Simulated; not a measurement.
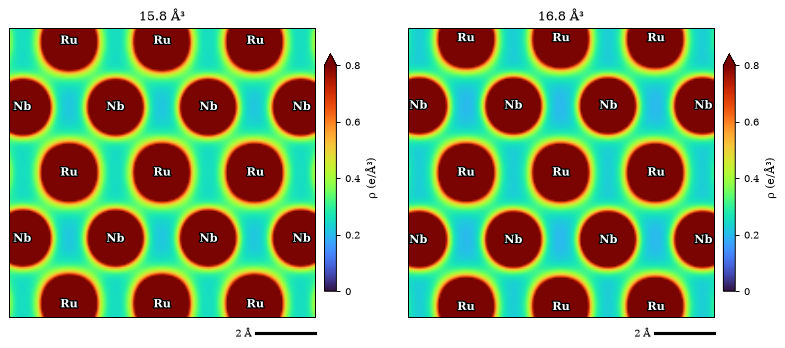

NbRu. The valence pseudo-density of cells scaled evenly to different volumes (given per atom above each panel), on the (011̄) plane of each (indices in the axes of the cell below), at one length scale and on one colour scale.

All numbers below come from an electronic-structure code, Kohn-Sham DFT of a periodic cell, r2SCAN, built-in PAW.

In a PAW calculation such maps are meaningful between the atoms, not at the nuclei.

The largest cell:

```yaml
crystal:
  lattice:
    - [3.22590, 0.00000, 0.00000]
    - [0.00000, 3.22590, 0.00000]
    - [0.00000, 0.00000, 3.22590]
  atoms:
    - { symbol: Ru, position: [0.50000, 0.50000, 0.50000] }
    - { symbol: Nb, position: [0.00000, 0.00000, 0.00000] }
```

| volume (Å³/atom) | Nb–Ru contact in the plane (Å) | ρ at its midpoint (e/Å³) | pressure (GPa) | 
| --- | --- | --- | --- |
| 15.82 | 2.739 | 0.346 | −0.5 | 
| 16.46 | 2.776 | ? | ? | 
| 16.79 | 2.794 | 0.318 | −13.3 | 

Question: What values belong in the row with question marks?

Answer: Over the known rows ln ρ falls by 1.53 per Å of Nb–Ru distance (the line through the two), which gives 0.327 e/Å³ at 2.776 Å; the calculation gives 0.327 e/Å³. For the pressure, a straight line in volume between the neighbouring rows gives −8.9 GPa; the calculation gives −9.5, lower because pressure rises ever faster on compression.

Cost: 3 timed runs behind this (r2SCAN single point; inputs of 2 atoms) took 3.6 to 4.1 s of wall time each, on 2 threads of Intel Xeon at 2.5 GHz (Skylake/Cascade Lake). Launch command: `dft run input.yaml --threads 2 --pin off --max-ram 5632MiB --backend cpu --events-out ev --progress --plain --runs-dir out`. The hosts were shared, and the program was a development build.
